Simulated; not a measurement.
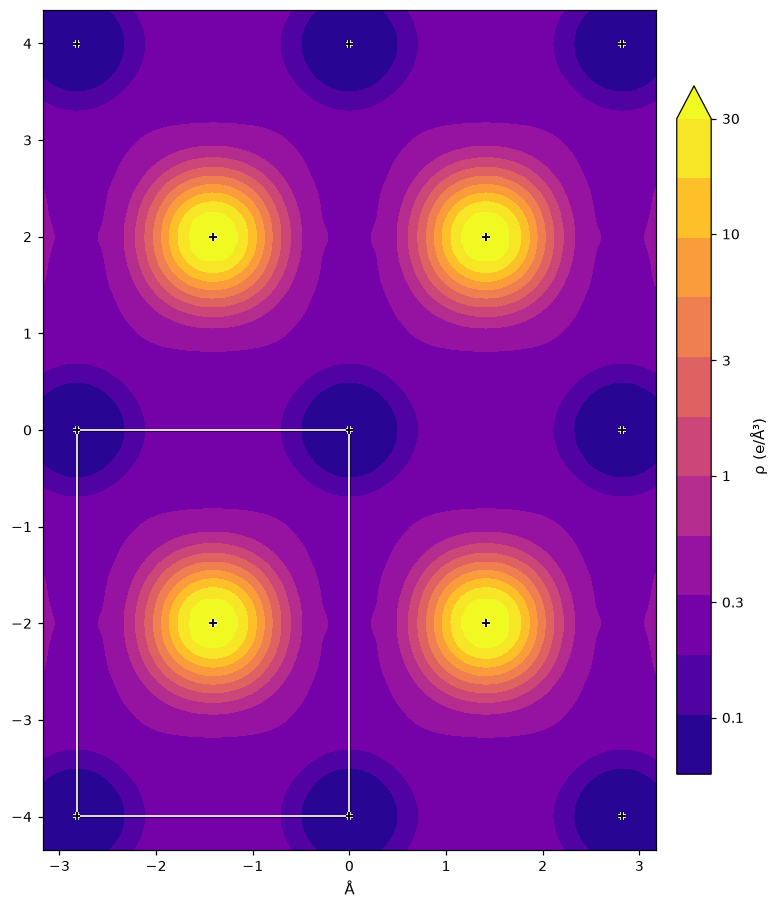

The valence pseudo-density on a plane through atoms (crosses mark nuclei in the plane).

Level of theory: DFT, PBEsol, PAW with the program's default frozen-core files, scalar-relativistic; relaxation of cell and atoms.

Candidates:
A. AlCo, a = 2.82 Å, b = 2.82 Å, c = 2.82 Å, α = 90.00°, β = 90.00°, γ = 90.00°. Space group Pm-3m; a cell that goes back to a database of computed crystals (as listed there, or changed since), not necessarily the ambient phase; computed without spin polarisation.
B. AlN, a = 3.11 Å, b = 3.11 Å, c = 4.97 Å, α = 90.00°, β = 90.00°, γ = 120.00°. Space group P6₃mc.
C. Na2Te, a = 7.14 Å, b = 7.14 Å, c = 7.14 Å, α = 90.00°, β = 90.00°, γ = 90.00°. Space group Fm-3m.

**Which candidate gave the map?**

Candidate A: AlCo on the (101̄) plane of the conventional cell, which holds Al and Co. Al–Co (2.45 Å): ρ is about 0.33 e/Å³ halfway.

Cost: 3 timed runs behind this (PBEsol relaxation; inputs of 2 to 4 atoms) took 7.3 to 11 s of wall time each, on one thread of Arm Neoverse V1. The hosts were shared, so the times are rough. The program was a development build.
